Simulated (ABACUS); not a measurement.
Geometry relaxation of Au (part 2 of 2)

The same run, continued: Au (Fm-3m, 1 atom in the cell); Kohn-Sham DFT of a periodic cell, rPW86PBE, PseudoDojo NC SR 0.5 PBE standard, no spin polarisation (ABACUS 3.10.1); cutoff 1034.03 eV, 9×9×9 k-mesh, fermi-dirac of 0.05 eV. The structure derives from an entry of the Crystallography Open Database.

Geometry of the input (Å; fractional positions):
```
0.0000  2.0350  2.0350
2.0350  0.0000  2.0350
2.0350  2.0350  0.0000
Au 0.0000  0.0000  0.0000
```

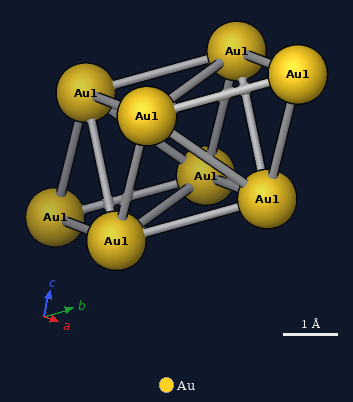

**Figure 1.** The geometry at step 2 of the log (ball-and-stick view of the cell of the calculation, seen slightly off an axis; atoms are numbered from 1 in the order of the input).

### What the program printed, continued
```
 LATTICE VECTORS: (CARTESIAN COORDINATE: IN UNIT OF A0)
                   +0            +2.12625            +2.12625
             +2.12625                  +0            +2.12625
             +2.12625            +2.12625                  +0
                       right hand lattice = 1
                                   NORM_A = 3.00697
                                   NORM_B = 3.00697
                                   NORM_C = 3.00697
                           ALPHA (DEGREE) = 60
                           BETA  (DEGREE) = 60
                           GAMMA (DEGREE) = 60

 The lattice vectors have been changed (STRU_SIMPLE.cif)

(for optimal symmetric configuration:)
                             BRAVAIS TYPE = 3
                     BRAVAIS LATTICE NAME = 03. Cubic F (face-centered)
                                    ibrav = 3
                                    IBRAV = 3
                                  BRAVAIS = FACE CENTERED CUBIC
                       LATTICE CONSTANT A = 4.2525
Original cell was already a primitive cell.
                        ROTATION MATRICES = 48
              PURE POINT GROUP OPERATIONS = 48
                   SPACE GROUP OPERATIONS = 48
                              POINT GROUP = O_h
               POINT GROUP IN SPACE GROUP = O_h

 SETUP K-POINTS
                                    nspin = 1
                   Input type of k points = Monkhorst-Pack(Gamma)
                                   nkstot = 729
                       right hand lattice = 1
(for reciprocal lattice: )
                             BRAVAIS TYPE = 2
                     BRAVAIS LATTICE NAME = 02. Cubic I (body-centered)
                                    ibrav = 2
                       right hand lattice = 1
(for k-lattice: )
                             BRAVAIS TYPE = 2
                     BRAVAIS LATTICE NAME = 02. Cubic I (body-centered)
                                    ibrav = 2
                       right hand lattice = 1
                        ROTATION MATRICES = 48
                               nkstot_ibz = 35
K-POINTS REDUCTION ACCORDING TO SYMMETRY
     IBZ    DIRECT_X    DIRECT_Y    DIRECT_Z  WEIGHT  ibz2bz
       1  0.00000000  0.00000000  0.00000000  0.0014       0
       2  0.11111111  0.11111111  0.11111111  0.0110       1
       3  0.22222222  0.22222222  0.22222222  0.0110       2
       4  0.33333333  0.33333333  0.33333333  0.0110       3
       5  0.44444444  0.44444444  0.44444444  0.0110       4
       6  0.11111111  0.11111111  0.00000000  0.0082      10
       7  0.22222222  0.22222222  0.11111111  0.0329      11
       8  0.33333333  0.33333333  0.22222222  0.0329      12
       9  0.44444444  0.44444444  0.33333333  0.0329      13
      10 -0.44444444  0.44444444  0.44444444  0.0329      14
      11  0.44444444  0.33333333  0.33333333  0.0329      15
      12  0.22222222  0.22222222  0.33333333  0.0329      16
      13  0.22222222  0.11111111  0.11111111  0.0165      17
      14  0.22222222  0.22222222  0.00000000  0.0082      20
      15  0.33333333  0.11111111  0.33333333  0.0329      21
      16  0.44444444  0.44444444  0.22222222  0.0329      22
      17 -0.33333333  0.44444444  0.44444444  0.0329      23
      18 -0.44444444  0.33333333  0.33333333  0.0329      24
      19  0.44444444  0.22222222  0.22222222  0.0165      25
      20  0.33333333  0.33333333  0.00000000  0.0082      30
      21  0.44444444  0.44444444  0.11111111  0.0329      31
      22 -0.22222222  0.44444444  0.44444444  0.0329      32
      23 -0.33333333  0.33333333  0.33333333  0.0165      33
      24  0.44444444  0.44444444  0.00000000  0.0082      40
      25 -0.11111111  0.44444444  0.44444444  0.0165      41
      26  0.33333333  0.11111111  0.22222222  0.0329     102
      27  0.44444444  0.33333333  0.22222222  0.0658     103
      28 -0.44444444  0.44444444  0.33333333  0.0658     104
      29  0.44444444  0.33333333  0.11111111  0.0329     112
      30 -0.44444444  0.44444444  0.22222222  0.0658     113
[... 5 further k points ...]

                               nkstot now = 35
[... K-POINTS DIRECT COORDINATES: 35 rows ...]

           k-point number in this process = 9
       minimum distributed K point number = 8
[... stars of the k points ...]

[... K-POINTS CARTESIAN COORDINATES: 9 rows ...]

[... K-POINTS DIRECT COORDINATES: 9 rows ...]

 SETUP PLANE WAVES FOR WAVE FUNCTIONS
     energy cutoff for wavefunc (unit:Ry) = 76
              fft grid for wave functions = [ 32, 32, 32 ]
                    number of plane waves = 1807
                         number of sticks = 199

 PARALLEL PW FOR WAVE FUNCTIONS
     PROC   COLUMNS(POT)             PW
        1            199           1807
 --------------- sum -------------------
        1            199           1807

 SETUP NONLOCAL PSEUDOPOTENTIALS IN PLANE WAVE BASIS
 Au non-local projectors:
 projector 1 L=0
 projector 2 L=0
 projector 3 L=1
 projector 4 L=1
 projector 5 L=2
 projector 6 L=2
 projector 7 L=3
      TOTAL NUMBER OF NONLOCAL PROJECTORS = 25

 Init Non-Local PseudoPotential table :
 Init Non-Local-Pseudopotential done.

                                     npwx = 1459

 Make real space PAO into reciprocal space.
       max mesh points in Pseudopotential = 1001
     dq(describe PAO in reciprocal space) = 0.01
                                    max q = 1050

 number of pseudo atomic orbitals for Au is 4
WARNING: norm of atomic wavefunction # 4 of atomic type Au is 0.999951, renormalized

 -------------------------------------------
 SELF-CONSISTENT
 -------------------------------------------
                                 init_chg = atomic

 PW ALGORITHM --------------- ION=   1  ELEC=   1--------------------------------
 Notice: Threshold on eigenvalues was too large.
 hsover_error=0.19 > DRHO=0.0463059
 Origin diag ethr = 0.01
 New diag ethr = 0.000243715

 Density error is 0.0463126853657
                          Error Threshold = 0.000243715163755
----------------------------------------------------------
     Energy           Rydberg                 eV
----------------------------------------------------------
 E_KohnSham     -296.6825463879      -4036.5731280242
 E_Harris       -299.2864490926      -4072.0010418459
 E_Fermi        1.3434768683         18.2789405401
----------------------------------------------------------

 PW ALGORITHM --------------- ION=   1  ELEC=   2--------------------------------

 Density error is 0.0129182582885
                          Error Threshold = 0.000243750975609
----------------------------------------------------------
     Energy           Rydberg                 eV
----------------------------------------------------------
 E_KohnSham     -296.6946539446      -4036.7378597846
 E_Harris       -295.3479671707      -4018.4152462379
 E_Fermi        1.3123823954         17.8558785317
----------------------------------------------------------

 PW ALGORITHM --------------- ION=   1  ELEC=   3--------------------------------

 Density error is 0.00019366559784
                          Error Threshold = 6.79908330976e-05
----------------------------------------------------------
     Energy           Rydberg                 eV
----------------------------------------------------------
 E_KohnSham     -296.6977303048      -4036.7797158126
 E_Harris       -296.8265541576      -4038.5324542483
 E_Fermi        1.3273485525         18.0595035465
----------------------------------------------------------

 PW ALGORITHM --------------- ION=   1  ELEC=   4--------------------------------

 Density error is 3.24886207471e-06
                          Error Threshold = 1.01929262021e-06
----------------------------------------------------------
     Energy           Rydberg                 eV
----------------------------------------------------------
 E_KohnSham     -296.6977659489      -4036.7802007757
 E_Harris       -296.7095158365      -4036.9400661982
 E_Fermi        1.3253742879         18.0326422978
----------------------------------------------------------

 PW ALGORITHM --------------- ION=   1  ELEC=   5--------------------------------

 Density error is 2.65400656789e-06
                          Error Threshold = 1.70992740774e-08
----------------------------------------------------------
     Energy           Rydberg                 eV
----------------------------------------------------------
 E_KohnSham     -296.6977668057      -4036.7802124324
 E_Harris       -296.6836761735      -4036.5884995463
 E_Fermi        1.3250395043         18.0280873340
----------------------------------------------------------

 PW ALGORITHM --------------- ION=   1  ELEC=   6--------------------------------

 Density error is 2.39493822478e-08
                          Error Threshold = 1.39684556204e-08
----------------------------------------------------------
     Energy           Rydberg                 eV
----------------------------------------------------------
 E_KohnSham     -296.6977671976      -4036.7802177647
 E_Harris       -296.6965167654      -4036.7632047619
 E_Fermi        1.3251486914         18.0295729003
----------------------------------------------------------

 PW ALGORITHM --------------- ION=   1  ELEC=   7--------------------------------

 Density error is 2.96711354519e-09
                          Error Threshold = 1.26049380251e-10
----------------------------------------------------------
     Energy           Rydberg                 eV
----------------------------------------------------------
 E_KohnSham     -296.6977672058      -4036.7802178761
 E_KS(sigma->0) -296.6977358384      -4036.7797911017
 E_Harris       -296.6982147148      -4036.7863065483
 E_band         -18.6725351594       -254.0528742727
 E_one_elec     -95.3572759821       -1297.4022991156
 E_Hartree      57.0233964494        775.8431110251
 E_xc           -52.4002405382       -712.9418478902
 E_Ewald        -205.9635844002      -2802.2783283465
 E_entropy(-TS) -0.0000627347        -0.0008535489
 E_descf        0.0000000000         0.0000000000
 E_exx          0.0000000000         0.0000000000
 E_Fermi        1.3251588956         18.0297117351
----------------------------------------------------------

 charge density convergence is achieved
 final etot is -4036.7802179 eV
 EFERMI = 18.029711735 eV

 STATE ENERGY(eV) AND OCCUPATIONS    NSPIN == 1
 1/9 kpoint (Cartesian) = 0.0000 0.0000 0.0000 (1459 pws)
       1       -87.5958     0.00274348
       2       -38.8233     0.00274348
       3       -38.8233     0.00274348
       4       -38.8233     0.00274348
       5        9.12672     0.00274348
       6        13.6577     0.00274348
       7        13.6577     0.00274348
       8        13.6577     0.00274348
       9        14.8703     0.00274348
      10        14.8703     0.00274348
      11        32.4539        0.00000
      12        35.6627        0.00000
      13        35.6627        0.00000
      14        35.6627        0.00000

 2/9 kpoint (Cartesian) = 0.026128 0.026128 0.026128 (1441 pws)
       1       -87.5951      0.0219479
       2       -38.8388      0.0219479
       3       -38.8257      0.0219479
       4       -38.8257      0.0219479
       5        9.50731      0.0219479
       6        13.5628      0.0219479
       7        13.7692      0.0219479
       8        13.7692      0.0219479
       9        14.8320      0.0219479
      10        14.8320      0.0219479
      11        32.6153        0.00000
      12        33.6072        0.00000
      13        35.9880        0.00000
      14        35.9880        0.00000

 3/9 kpoint (Cartesian) = 0.052257 0.052257 0.052257 (1441 pws)
       1       -87.5933      0.0219479
       2       -38.8779      0.0219479
       3       -38.8318      0.0219479
       4       -38.8318      0.0219479
       5        10.4920      0.0219479
       6        13.5139      0.0219479
       7        13.8971      0.0219479
       8        13.8971      0.0219479
       9        14.9294      0.0219479
      10        14.9294      0.0219479
      11        29.2260        0.00000
      12        33.3995        0.00000
      13        36.3738        0.00000
      14        36.3738        0.00000

 4/9 kpoint (Cartesian) = 0.078385 0.078385 0.078385 (1441 pws)
       1       -87.5913      0.0219479
       2       -38.9221      0.0219479
       3       -38.8387      0.0219479
       4       -38.8387      0.0219479
       5        11.3182      0.0219479
       6        13.7835      0.0219479
       7        13.7835      0.0219479
       8        14.4043      0.0219479
       9        15.3778      0.0219479
      10        15.3778      0.0219479
      11        24.9505    1.68996e-62
      12        32.6792        0.00000
      13        35.2815        0.00000
      14        35.2815        0.00000

 5/9 kpoint (Cartesian) = 0.10451 0.10451 0.10451 (1458 pws)
       1       -87.5900      0.0219479
       2       -38.9508      0.0219479
       3       -38.8433      0.0219479
       4       -38.8433      0.0219479
       5        11.4706      0.0219479
       6        13.6497      0.0219479
       7        13.6497      0.0219479
       8        15.7840      0.0219479
       9        15.7840      0.0219479
      10        16.6427      0.0219479
      11        21.1310    2.53340e-29
      12        32.0199        0.00000
      13        34.0990        0.00000
      14        34.0990        0.00000

 6/9 kpoint (Cartesian) = 0.0000 0.0000 0.052257 (1435 pws)
       1       -87.5949      0.0164609
       2       -38.8383      0.0164609
       3       -38.8293      0.0164609
       4       -38.8293      0.0164609
       5        9.63655      0.0164609
       6        13.4330      0.0164609
       7        13.8698      0.0164609
       8        13.8698      0.0164609
       9        14.6369      0.0164609
      10        14.9721      0.0164609
      11        32.9464        0.00000
      12        34.4418        0.00000
      13        34.9012        0.00000
      14        34.9012        0.00000

[... levels at 3 further k points ...]

------------------------------------------------------------------------------------------
 TOTAL-FORCE (eV/Angstrom)
------------------------------------------------------------------------------------------
                       Au1         0.0000000000         0.0000000000         0.0000000000
------------------------------------------------------------------------------------------

----------------------------------------------------------------
 TOTAL-STRESS (KBAR)
----------------------------------------------------------------
         0.4993117973         0.0000000000        -0.0000000000
         0.0000000000         0.4993117973        -0.0000000000
         0.0000000000        -0.0000000000         0.4993117973
----------------------------------------------------------------
 TOTAL-PRESSURE: 0.499312 KBAR

 --------------------------------------------
 !FINAL_ETOT_IS -4036.7802178761417053 eV
 --------------------------------------------
```

### File opt.log
```
       Step          Energy          fmax
LBFGS:    0    -4036.640066        2.290052
LBFGS:    1    -4036.771899        0.484547
LBFGS:    2    -4036.779773        0.102956
LBFGS:    3    -4036.780218        0.005991
```

### Trajectory as extended XYZ (Å, eV, eV/Å), 4 frames, from step=0 to step=3
```
1
Lattice="0.0000 2.0350 2.0350 2.0350 0.0000 2.0350 2.0350 2.0350 0.0000" Properties=species:S:1:pos:R:3:forces:R:3 step=0 energy=-4036.64007 pressure_GPa=21.77
Au    0.0000    0.0000    0.0000    0.0000   0.0000   0.0000
1
Lattice="0.0000 2.1027 2.1027 2.1027 0.0000 2.1027 2.1027 2.1027 0.0000" Properties=species:S:1:pos:R:3:forces:R:3 step=1 energy=-4036.77190 pressure_GPa=4.18
Au    0.0000    0.0000    0.0000    0.0000   0.0000   0.0000
1
Lattice="0.0000 2.1212 2.1212 2.1212 0.0000 2.1212 2.1212 2.1212 0.0000" Properties=species:S:1:pos:R:3:forces:R:3 step=2 energy=-4036.77977 pressure_GPa=0.86
Au    0.0000    0.0000    0.0000    0.0000   0.0000   0.0000
1
Lattice="0.0000 2.1262 2.1262 2.1262 0.0000 2.1262 2.1262 2.1262 0.0000" Properties=species:S:1:pos:R:3:forces:R:3 step=3 energy=-4036.78022 pressure_GPa=0.05
Au    0.0000    0.0000    0.0000    0.0000   0.0000   0.0000
```
